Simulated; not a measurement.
InAgSe2

```
CELL_PARAMETERS angstrom
6.04913 0.00000 0.00000
0.00000 6.04913 0.00000
0.00000 0.00000 11.59168
ATOMIC_POSITIONS crystal
In 0.50000 0.00000 0.25000
In 0.00000 0.50000 0.75000
In 0.00000 0.00000 0.50000
In 0.50000 0.50000 0.00000
Ag 0.00000 0.50000 0.25000
Ag 0.50000 0.00000 0.75000
Ag 0.00000 0.00000 0.00000
Ag 0.50000 0.50000 0.50000
Se 0.25000 0.75000 0.37500
Se 0.75000 0.25000 0.87500
Se 0.25000 0.25000 0.62500
Se 0.75000 0.75000 0.12500
Se 0.75000 0.25000 0.37500
Se 0.25000 0.75000 0.87500
Se 0.25000 0.25000 0.12500
Se 0.75000 0.75000 0.62500
```

Space group I-42d; computed pressure about 5 GPa in this cell.

Level of theory: Kohn-Sham DFT of a periodic cell, PBE, built-in PAW.

Question: Predict the valence pseudo-density and electron localisation function between the atoms.

Answer: In–Se (2.58 Å): ρ at the midpoint is about 0.44 e/Å³; the ELF is about 0.50 at the midpoint.
Ag–Se (2.58 Å): the density is about 0.4 e/Å³ at the midpoint; the ELF is about 0.30 at the midpoint and 0.15 at its lowest between the atoms.

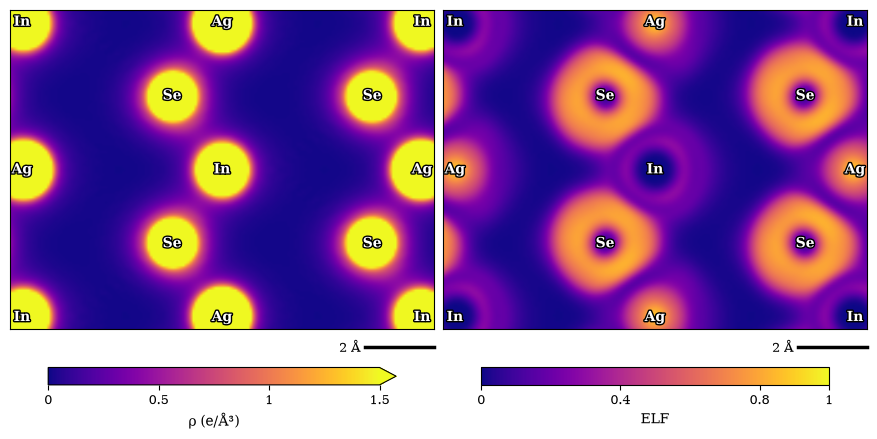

Computed valence pseudo-density and electron localisation function on the (110) plane of the conventional cell, in this order. 

Core electrons are frozen (PAW), and the valence fields are smoothed inside the atomic spheres.

The PBE single point behind this (8 atoms in its input) took 28 s on 4 threads of Arm Neoverse N1, with a peak memory of 0.87 GiB. The command was `dft run input.yaml --threads 4 --pin off --max-ram 10240MiB --backend cpu --events-out ev --progress --plain --runs-dir out`. The host was shared, and the program was a development build.
